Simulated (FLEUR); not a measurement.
System: cubic perovskite-type ZrPbO3, space group Pm-3m, 5 atoms in the cell.

```cif
data_structure
_symmetry_space_group_name_H-M 'P 1'
_symmetry_Int_Tables_number 1
_cell_length_a 4.2089
_cell_length_b 4.2089
_cell_length_c 4.2089
_cell_angle_alpha 90.000
_cell_angle_beta 90.000
_cell_angle_gamma 90.000
_cell_volume 74.56
loop_
_atom_site_label
_atom_site_type_symbol
_atom_site_fract_x
_atom_site_fract_y
_atom_site_fract_z
_atom_site_occupancy
Pb1 Pb 0.50000 0.50000 0.50000 1
Zr1 Zr 0.00000 0.00000 0.00000 1
O1 O 0.00000 0.50000 0.00000 1
O2 O 0.00000 0.00000 0.50000 1
O3 O 0.50000 0.00000 0.00000 1
```

FLEUR MaX-R8.1 (later development tree); LDA, all-electron, no spin polarisation, no spin-orbit coupling, 6×6×6 k mesh, Fermi-Dirac smearing of 0.05 eV.

Predict the main features of the band structure and density of states. The path is Γ–X–M–Γ–R–X|M–R.

The bands leave a gap. The gap along this path is 2.17 eV and indirect, from the valence-band top at M to the conduction-band bottom at X; the smallest direct gap is 2.33 eV, at X. At R the top valence band lies only 0.02 eV lower. The top valence level at M is a single band, not degenerate (spin aside). The top valence band spans 0.8 eV and the lowest conduction band 3.2 eV. The direct gaps are 2.33 eV at X, 4.05 eV at M and 5.35 eV at R.

Spin-orbit coupling is left out, which matters for Pb. ZrPbO3 is cubic only at high temperature; at room temperature it is distorted.

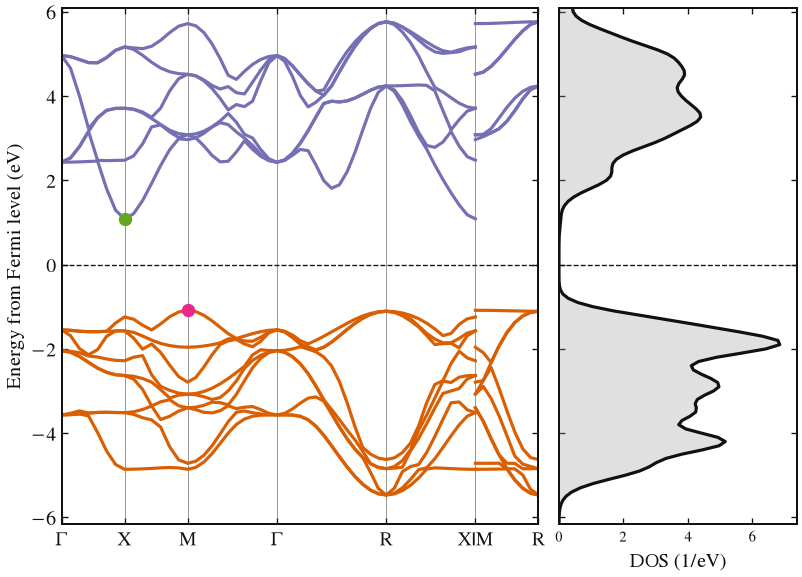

Band structure and density of states. Energies are counted from the Fermi level. The DOS curve is built from the levels of the k mesh with Gaussians 0.55 eV wide, which also blur the band edges; ripples of that width can come from the mesh.

The LDA band structure behind this (5 atoms in its input) needed 5.1 min (wall time) on one thread of Arm Neoverse V2. The command was `inpgen -f crystal.txt -profile fastHighL; fleur_MPI; fleur_MPI (bands)`. The host was shared, so the time is rough.
